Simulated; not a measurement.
```
Ta O
1.0
    -0.10020    0.00000  -13.03397
    -3.83777    0.00000    0.03034
     0.00000    3.85791    0.00000
Ta O
4 10
Direct
  0.85424 0.50009 0.96112
  0.35424 0.00009 0.96112
  0.64567 0.00000 0.03888
  0.14567 0.50000 0.03888
  0.85051 0.50020 0.49229
  0.35051 0.00020 0.49229
  0.64940 0.99989 0.50771
  0.14940 0.49989 0.50771
  0.81484 0.00010 0.00027
  0.31484 0.50010 0.00027
  0.68507 0.49999 0.99973
  0.18507 0.99999 0.99973
  0.49996 0.00004 0.00000
  0.99996 0.50004 0.00000
```

Space group C2/m (the run itself found P-1); a cell that goes back to a database of computed crystals (as listed there, or changed since), not necessarily the ambient phase; not relaxed (largest force 0.7 eV/Å).

Computed with DFT r2SCAN, scalar-relativistic, plane waves, PAW.

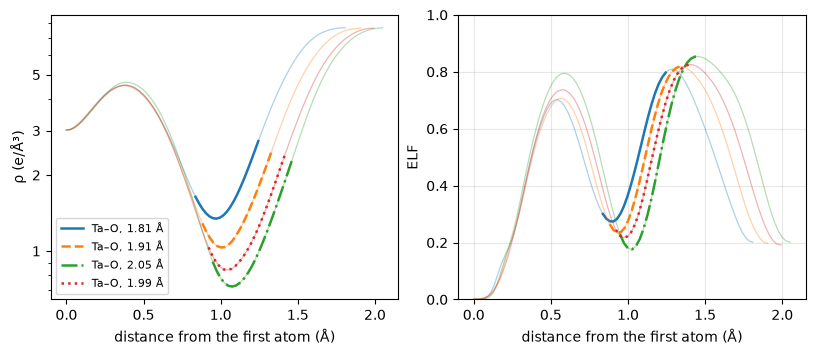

Ta2O5. Valence electron density and electron localisation function along straight lines between neighbouring atoms. Thin, pale parts lie inside the atomic spheres.

The density is the valence pseudo-density of a PAW calculation; it isn't the true density close to the nuclei.

**Compare the contacts.**

Ta–O (1.81 Å): ρ at the midpoint is about 1.4 e/Å³; the ELF peaks at about 0.80 in the valence shell of O, 0.5 Å from its nucleus, and drops to about 0.25 between the two atoms (no shared electron pair shows on this line).
Ta–O (1.91 Å): ρ at the midpoint is about 1.1 e/Å³; the ELF peaks at about 0.80 in the valence shell of O, 0.6 Å from its nucleus, and drops to about 0.25 between the two atoms; no localised pair shows between them.
Ta–O (2.05 Å): ρ is about 0.75 e/Å³ halfway; the ELF peaks at about 0.85 in the valence shell of O, 0.6 Å from its nucleus, and drops to about 0.20 between the two atoms (no localised pair shows between them).
Ta–O (1.99 Å): the density is about 0.86 e/Å³ at the midpoint; the ELF peaks at about 0.85 in the valence shell of O, 0.6 Å from its nucleus, and drops to about 0.20 between the two atoms (no shared electron pair shows on this line).

The r2SCAN single point behind this (7 atoms in its input) took 9.6 s of wall time on 2 threads of Intel Xeon 6975P-C (Granite Rapids), with a peak memory of 0.73 GiB. The command was `dft run input.yaml --threads 2 --pin off --max-ram 5120MiB --backend cpu --events-out ev --progress --plain --runs-dir out`. The host was shared with other jobs. The program was a development build.
